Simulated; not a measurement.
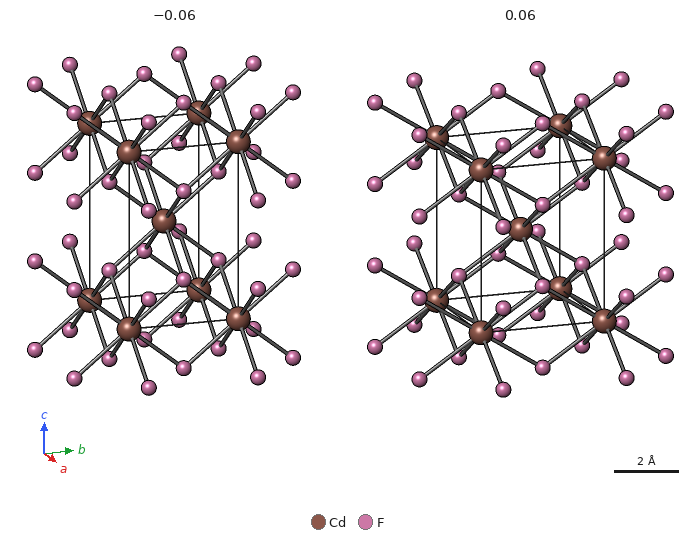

Solid CdF₂ (set up in Fm-3m), under biaxial strain in the a–b plane (c relaxed, atoms fixed by symmetry), with energies (extrapolated to zero smearing) counted from the relaxed crystal, which is the row at zero; the cubic crystal is set up in a tetragonal cell with a = a(cubic)/√2 and c = a(cubic). The picture shows the first and the last member. The picture is a ball-and-stick view of the cell of the calculation, seen slightly off an axis.

Computed with an electronic-structure code: DFT PBE, scalar-relativistic, plane waves, PAW. (plane-wave cutoff 420 eV; k-point mesh 6 × 6 × 4; occupations gaussian; smearing width 0.02 eV; no spin polarisation; force threshold 0.008 eV/Å)

```csv
strain,energy (meV/atom),a (Å),c (Å),band gap (eV)
−0.06,60.04,3.643,5.753,2.91
−0.04,26.03,3.721,5.655,2.96
−0.02,6.36,3.798,5.564,2.96
0.0,0.00,3.876,5.481,2.92
0.02,6.00,3.954,5.408,2.78
0.04,?,?,?,?
0.06,51.46,4.109,5.292,2.34
```

One row is withheld. What does the calculation give there?

A parabola through three neighbouring rows (0.0, 0.02, 0.06) gives, with Lagrange weights, (−0.3333)(0.00) + (1.0000)(6.00) + (0.3333)(51.46) = 23.15 meV/atom. The calculation gives 23.50 meV/atom (a = 4.031 Å, c = 5.346 Å). The estimate is 0.35 meV/atom too low. For the gap a parabola through the rows 0.0, 0.02, 0.06 gives 2.59 eV, and the calculation 2.58 eV (semilocal gaps, lower than measured ones as a rule). From the first member to the last: Cd–F 2.321 → 2.443 Å.

The whole series:

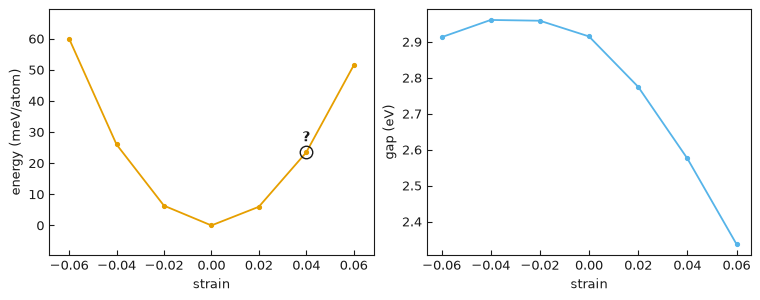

Whether another phase lies lower wasn't checked.

Wall times with 6 atoms in the input, where recorded: PBE single point, 4.9 s on one thread of Arm Neoverse V1; PBE cell relaxation (6 runs), 13 to 24 s each on one thread of Intel Xeon Platinum 8488C (Sapphire Rapids). Launch command: `dft run input.yaml --threads 1 --pin off --max-ram 2560MiB --backend cpu --events-out ev --progress --plain --runs-dir out`. The times give a sense of scale, and aren't a controlled comparison. The hosts were shared, so the times are rough. The program was a development build.
